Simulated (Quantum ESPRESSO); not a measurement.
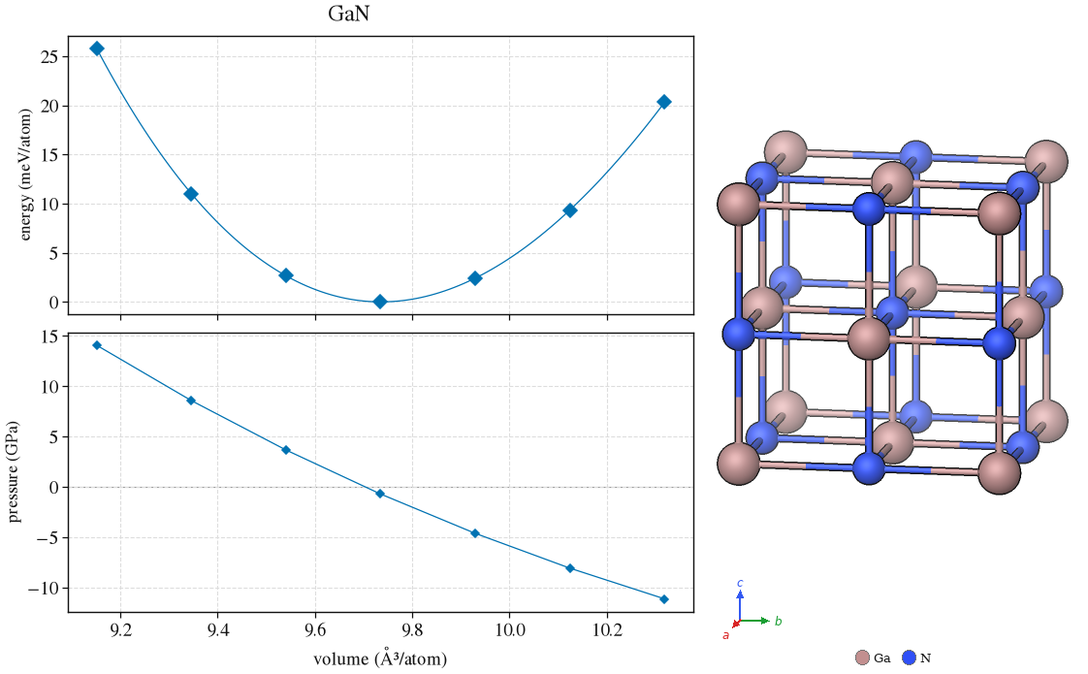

Energy and pressure against volume for GaN, space group Fm-3m (No. 225). The conventional cell is drawn beside the plot.

A third-order Birch–Murnaghan fit gives V0 = 9.74 Å³/atom, B0 = 208 GPa and B′ = 4.8. The energy is 25.80 meV/atom at volume 9.15 Å³/atom and 20.31 meV/atom at 10.32 Å³/atom; the lowest computed point is at volume 9.73 Å³/atom (0.00 meV/atom). The pressure falls from 14.08 GPa at volume 9.15 Å³/atom to −11.13 GPa at 10.32 Å³/atom, and changes sign near 9.70 Å³/atom.

Computed with Quantum ESPRESSO 7.5: plane-wave DFT, no spin polarisation; energies at scaled volumes of the given cell, shape and fractions fixed, counted from the fit's minimum, third-order Birch-Murnaghan fit. Level: PBE.

- k mesh: 11×11×11
- occupations: Fermi–Dirac
- smearing width: 0.05 eV
- potentials: SSSP 1.3 efficiency PBE
- wave cutoff: 952.4 eV
- density cutoff: 7619 eV

Cell as given: a = 3.020 Å, b = 3.020 Å, c = 3.020 Å, α = 60.00°, β = 60.00°, γ = 60.00°; 2 atoms.

Time and hardware: a run of the PBE equation of state behind this (2 atoms in its input) took 4.4 min (wall time) on one thread of Arm Neoverse V2. Launch command: `OMP_NUM_THREADS=1 pw.x -in pw.in > pw.out`. The host was shared, so the time is rough.
